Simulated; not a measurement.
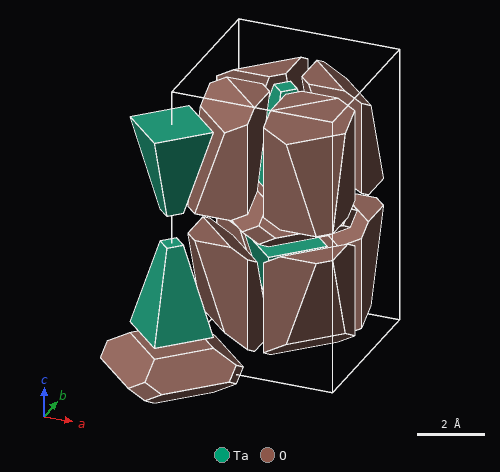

Computed Voronoi cells of the atoms in the unit cell of Ta2O5 (space group I4/mmm (No. 139), a = 5.215 Å, b = 5.215 Å, c = 9.090 Å, α = 90.00°, β = 90.00°, γ = 90.00°), coloured by the element inside, shrunk a little to part them. Source: coordinates from a relaxation at fixed volume with the program, DFT r2SCAN, scalar-relativistic, plane waves, PAW.

```
site  Wyckoff       x       y       z
  Ta       4e  0.0000  0.0000  0.2020
  O1       2a  0.0000  0.0000  0.0000
  O2       8f  0.7500  0.2500  0.2500
```

Q: Rank the elements by the mean volume of their Voronoi cells.

A: O: 21.0 Å³ per atom, 85 % of the volume; Ta: 9.3 Å³ per atom, 15 % of the volume. The partition uses no radii, so it reflects positions alone and not ionic sizes.

Q: What shape is the cell of Ta?

A: Topologically a cube (six four-edged faces); index ⟨0,6,0,0⟩, 6 faces.

Cost: the r2SCAN fixed-volume relaxation behind this (7 atoms in its input) needed 27 s of wall time on 2 threads of AMD EPYC 9R45 (Zen 5). The host was shared with other jobs. The program was a development build.
